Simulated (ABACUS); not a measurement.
Electronic-structure run, with input and output: Pb (part 2 of 2)

Continued. System: Pb (Fm-3m, 1 atom in the cell). Method: Kohn-Sham DFT of a periodic cell, M06-L, SG15 ONCV 1.2 PBE, no spin polarisation (ABACUS 3.10.1); cutoff 993.22 eV, 6×6×6 k-mesh, fermi-dirac of 0.05 eV. The structure derives from an entry of the Crystallography Open Database.

Geometry of the input (Å; fractional positions):
```
0.0000  2.4750  2.4750
2.4750  0.0000  2.4750
2.4750  2.4750  0.0000
Pb 0.0000  0.0000  0.0000
```

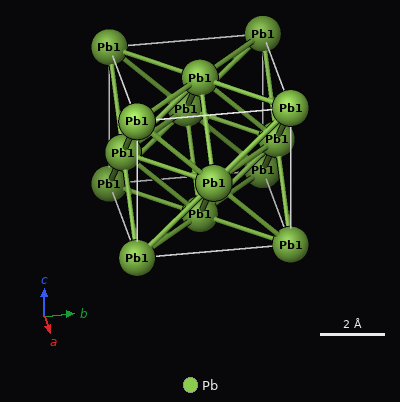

Fig. 1: The structure as given in the input (ball-and-stick view of the cell 4 times as large as that of the calculation, set on its symmetry axes, seen at an oblique angle; atoms are numbered from 1 in the order of the input).

**Output, continued**
```
 Density error is 0.0003165906514
                          Error Threshold = 7.6550439099e-06
----------------------------------------------------------
     Energy           Rydberg                 eV
----------------------------------------------------------
 E_KohnSham     -112.3891835800      -1529.1332902560
 E_Harris       -112.3217252805      -1528.2154730050
 E_Fermi        0.9103669143         12.3861773055
----------------------------------------------------------

 PW ALGORITHM --------------- ION=   1  ELEC=   5--------------------------------

 Density error is 0.00113431303456
                          Error Threshold = 2.26136179571e-06
----------------------------------------------------------
     Energy           Rydberg                 eV
----------------------------------------------------------
 E_KohnSham     -112.3917846829      -1529.1686800770
 E_Harris       -112.5487119256      -1531.3037847494
 E_Fermi        0.9175392669         12.4837621680
----------------------------------------------------------

 PW ALGORITHM --------------- ION=   1  ELEC=   6--------------------------------

 Density error is 6.72922758081e-05
                          Error Threshold = 2.26136179571e-06
----------------------------------------------------------
     Energy           Rydberg                 eV
----------------------------------------------------------
 E_KohnSham     -112.3941943289      -1529.2014649922
 E_Harris       -112.3847644978      -1529.0731655583
 E_Fermi        0.9110260536         12.3951453557
----------------------------------------------------------

 PW ALGORITHM --------------- ION=   1  ELEC=   7--------------------------------

 Density error is 7.11968816845e-05
                          Error Threshold = 4.80659112915e-07
----------------------------------------------------------
     Energy           Rydberg                 eV
----------------------------------------------------------
 E_KohnSham     -112.3944006484      -1529.2042721125
 E_Harris       -112.3670789451      -1528.8325412689
 E_Fermi        0.9107190513         12.3909683742
----------------------------------------------------------

 PW ALGORITHM --------------- ION=   1  ELEC=   8--------------------------------

 Density error is 4.37267225464e-06
                          Error Threshold = 4.80659112915e-07
----------------------------------------------------------
     Energy           Rydberg                 eV
----------------------------------------------------------
 E_KohnSham     -112.3945139880      -1529.2058141773
 E_Harris       -112.3880105611      -1529.1173305157
 E_Fermi        0.9113555051         12.3996277733
----------------------------------------------------------

 PW ALGORITHM --------------- ION=   1  ELEC=   9--------------------------------

 Density error is 6.57243095619e-07
                          Error Threshold = 3.12333732474e-08
----------------------------------------------------------
     Energy           Rydberg                 eV
----------------------------------------------------------
 E_KohnSham     -112.3945315948      -1529.2060537301
 E_Harris       -112.3971036705      -1529.2410486158
 E_Fermi        0.9116940210         12.4042335177
----------------------------------------------------------

 PW ALGORITHM --------------- ION=   1  ELEC=  10--------------------------------

 Density error is 3.07419163805e-08
                          Error Threshold = 4.69459354013e-09
----------------------------------------------------------
     Energy           Rydberg                 eV
----------------------------------------------------------
 E_KohnSham     -112.3945334630      -1529.2060791480
 E_Harris       -112.3955677424      -1529.2201512420
 E_Fermi        0.9115316617         12.4020245067
----------------------------------------------------------

 PW ALGORITHM --------------- ION=   1  ELEC=  11--------------------------------

 Density error is 1.77773391884e-09
                          Error Threshold = 2.19585117004e-10
----------------------------------------------------------
     Energy           Rydberg                 eV
----------------------------------------------------------
 E_KohnSham     -112.3945336008      -1529.2060810238
 E_KS(sigma->0) -112.3938705767      -1529.1970601175
 E_Harris       -112.3946709290      -1529.2079494698
 E_band         -1.3577368509        -18.4729575564
 E_one_elec     -22.4764679830       -305.8080354831
 E_Hartree      19.7169606320        268.2630118372
 E_xc           -13.5665801663       -184.5827926355
 E_Ewald        -96.0671200353       -1307.0602229297
 E_entropy(-TS) -0.0013260483        -0.0180418126
 E_descf        0.0000000000         0.0000000000
 E_exx          0.0000000000         0.0000000000
 E_Fermi        0.9115233812         12.4019118452
----------------------------------------------------------

 charge density convergence is achieved
 final etot is -1529.206081 eV
 EFERMI = 12.401911845 eV

 STATE ENERGY(eV) AND OCCUPATIONS    NSPIN == 1
 1/4 kpoint (Cartesian) = 0.0000 0.0000 0.0000 (2109 pws)
       1       -4.75782     0.00925926
       2       -4.75782     0.00925926
       3       -4.75782     0.00925926
       4       -4.60225     0.00925926
       5       -4.60225     0.00925926
       6       0.255105     0.00925926
       7        19.6233    1.74863e-65
       8        19.6233    1.74863e-65
       9        19.6233    1.74863e-65
      10        22.0868    6.98946e-87
      11        22.3860    1.76143e-89
      12        25.5714        0.00000
      13        25.5714        0.00000
      14        25.5714        0.00000
      15        26.9857        0.00000
      16        26.9857        0.00000
      17        26.9857        0.00000

 2/4 kpoint (Cartesian) = 0.033670 0.033670 0.033670 (2133 pws)
       1       -4.76057      0.0740741
       2       -4.72657      0.0740741
       3       -4.72657      0.0740741
       4       -4.59758      0.0740741
       5       -4.59758      0.0740741
       6       0.785419      0.0740741
       7        15.4554    2.22578e-28
       8        19.1392    2.24152e-60
       9        19.1392    2.24152e-60
      10        21.4272    3.00153e-80
      11        24.2654        0.00000
      12        25.2633        0.00000
      13        25.7630        0.00000
      14        25.7630        0.00000
      15        26.6064        0.00000
      16        26.6064        0.00000
      17        29.7282        0.00000

 3/4 kpoint (Cartesian) = 0.067340 0.067340 0.067340 (2151 pws)
       1       -4.77726      0.0740741
       2       -4.72694      0.0740741
       3       -4.72694      0.0740741
       4       -4.52271      0.0740741
       5       -4.52271      0.0740741
       6        2.31550      0.0740741
       7        10.6647      0.0740741
       8        18.3198    2.93233e-53
       9        18.3198    2.93233e-53
      10        21.0238    9.57468e-77
      11        22.6450        0.00000
      12        24.3855        0.00000
      13        24.3855        0.00000
      14        28.2524        0.00000
      15        28.9470        0.00000
      16        28.9470        0.00000
      17        36.1503        0.00000

 4/4 kpoint (Cartesian) = 0.10101 0.10101 0.10101 (2138 pws)
       1       -4.79016      0.0370370
       2       -4.74249      0.0370370
       3       -4.74249      0.0370370
       4       -4.46851      0.0370370
       5       -4.46851      0.0370370
       6        3.77118      0.0370370
       7        8.07442      0.0370370
       8        17.9505    2.36770e-50
       9        17.9505    2.36770e-50
      10        21.0380    3.60116e-77
      11        21.8363    4.19284e-84
      12        23.9050        0.00000
      13        23.9050        0.00000
      14        30.6952        0.00000
      15        30.6952        0.00000
      16        31.4450        0.00000
      17        35.3142        0.00000

------------------------------------------------------------------------------------------
 TOTAL-FORCE (eV/Angstrom)
------------------------------------------------------------------------------------------
                       Pb1         0.0000000000         0.0000000000         0.0000000000
------------------------------------------------------------------------------------------

----------------------------------------------------------------
 TOTAL-STRESS (KBAR)
----------------------------------------------------------------
        27.6944559930         0.0000000000         0.0000000000
         0.0000000000        27.6944559930         0.0000000000
        -0.0000000000        -0.0000000000        27.6944559930
----------------------------------------------------------------
 TOTAL-PRESSURE: 27.694456 KBAR

 --------------------------------------------
 !FINAL_ETOT_IS -1529.2060810237769601 eV
 --------------------------------------------
```

**Standard output**
```
ABACUS v3.10.1

               Atomic-orbital Based Ab-initio Computation at UStc

 dft_functional readin is: MGGA_X_M06_L+MGGA_C_M06_L
 dft_functional in pseudopot file is: PBE
 Please make sure this is what you need

%%%%%%%%%%%%%%%%%%%%%%%%%%%%%%%%%%%%%%%%%%%%%%%%%%%%%%%%%%%%%%%%%%%%%%%%%%%%%%%%%%%%%%%%%%%%%%%%%%%%%%%%%
 Warning: the number of valence electrons in pseudopotential > 4 for Pb: [Xe] 4f14 5d10 6s2 6p2
 Pseudopotentials with additional electrons can yield (more) accurate outcomes, but may be less efficient.
 If you're confident that your chosen pseudopotential is appropriate, you can safely ignore this warning.
%%%%%%%%%%%%%%%%%%%%%%%%%%%%%%%%%%%%%%%%%%%%%%%%%%%%%%%%%%%%%%%%%%%%%%%%%%%%%%%%%%%%%%%%%%%%%%%%%%%%%%%%%

 UNIFORM GRID DIM        : 36 * 36 * 36
 UNIFORM GRID DIM(BIG)   : 36 * 36 * 36
func,idMGGA_X_M06_L 203
func,idMGGA_C_M06_L 233
 ---------------------------------------------------------
 Self-consistent calculations for electrons
 ---------------------------------------------------------
 SPIN    KPOINTS         PROCESSORS  THREADS
 1       16              4           4
 ---------------------------------------------------------
 Use plane wave basis
 ---------------------------------------------------------
 ELEMENT NATOM       XC
 Pb      1
 ---------------------------------------------------------
 Initial plane wave basis and FFT box
 ---------------------------------------------------------
 -------------------------------------------
 SELF-CONSISTENT :
 -------------------------------------------
 START CHARGE      : atomic
 ITER       ETOT/eV          EDIFF/eV         DRHO         DKIN
 DA1     -1.52818915e+03   0.00000000e+00   3.1125e-02   4.5789e-01
 DA2     -1.52903882e+03  -8.49670607e-01   7.9685e-03   3.2443e-01
 DA3     -1.52914830e+03  -1.09471403e-01   1.0717e-03   1.6732e-01
 DA4     -1.52913329e+03   1.50054530e-02   3.1659e-04   2.4686e-01
 DA5     -1.52916868e+03  -3.53898209e-02   1.1343e-03   3.5592e-02
 DA6     -1.52920146e+03  -3.27849153e-02   6.7292e-05   4.4256e-02
 DA7     -1.52920427e+03  -2.80712024e-03   7.1197e-05   9.2833e-03
 DA8     -1.52920581e+03  -1.54206482e-03   4.3727e-06   5.9167e-03
 DA9     -1.52920605e+03  -2.39552784e-04   6.5724e-07   3.9711e-04
 DA10    -1.52920608e+03  -2.54179815e-05   3.0742e-08   9.0585e-05
 DA11    -1.52920608e+03  -1.87572811e-06   1.7777e-09   1.1942e-04
----------------------------------------------------------------
 TOTAL-STRESS (KBAR)
----------------------------------------------------------------
        27.6944559930         0.0000000000         0.0000000000
         0.0000000000        27.6944559930         0.0000000000
        -0.0000000000        -0.0000000000        27.6944559930
----------------------------------------------------------------
 TOTAL-PRESSURE: 27.694456 KBAR
```

**Summary**

```csv
quantity,value
outcome,converged
space group (tolerance 0.01 Å),Fm-3m (225)
electrons treated,14
free energy,−1529.2061 eV
Fermi energy of the self-consistent step,12.402 eV
gap on the k-point mesh,none (metallic)
pressure,2.77 GPa
largest force (length of the vector),under 0.001 eV/Å
hardware,"4 threads of Intel Xeon (Sapphire Rapids), 16 GiB of memory available, shared host"
```

**Notes**

Spin–orbit coupling is left out, which matters for Pb.
